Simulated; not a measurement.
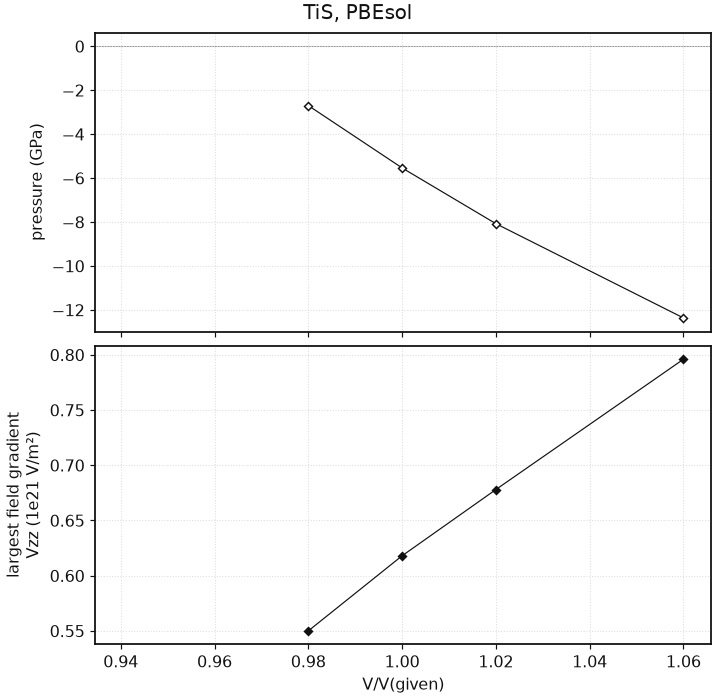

The figure shows the pressure and largest field gradient Vzz against V/V(given) for TiS, space group P-6m2 (No. 187).

The given structure:
```yaml
crystal:
  lattice:
    - [3.26717, 0.00000, 0.00000]
    - [-1.63359, 2.82945, 0.00000]
    - [0.00000, 0.00000, 3.21706]
  atoms:
    - { symbol: Ti, position: [0.66667, 0.33333, 0.00000] }
    - { symbol: S, position: [0.00000, 0.00000, 0.50000] }
```

How it was computed, with an electronic-structure code: periodic Kohn-Sham DFT of a crystal at fixed atoms, scaled to the stated factor times the given cell; pressure positive in compression. Level: PBEsol.

method frozen-core PAW; relativity scalar; k mesh 13×13×11; occupations Fermi–Dirac; smearing width 0.05 eV; wave cutoff 420 eV; PAW set soft_2.

V(given) is 14.87 Å³/atom.

The point at V/V(given) 0.941 is left out of the plot. What does the calculation give there?

```
V/V(given)  pressure (GPa)  largest field gradient Vzz (1e21 V/m²)
     0.941             3.9                                   0.417
```

Limits of the calculation: PAW files made with PBE; no gap: field gradients move with the k mesh; the atomic fractions, and in a volume scan the shape, are frozen while scaling, which makes layered, chain and framework solids too stiff.

Run times: 5 timed runs behind this (inputs of 2 atoms) took 3.9 to 15 s of wall time each (median 4 s), on one thread of Intel Xeon Platinum 8488C (Sapphire Rapids). Launch command: `dft run input.yaml --threads 1 --pin off --max-ram 2048MiB --backend cpu --events-out ev --progress --plain --runs-dir out`. The hosts were shared, and the program was a development build.
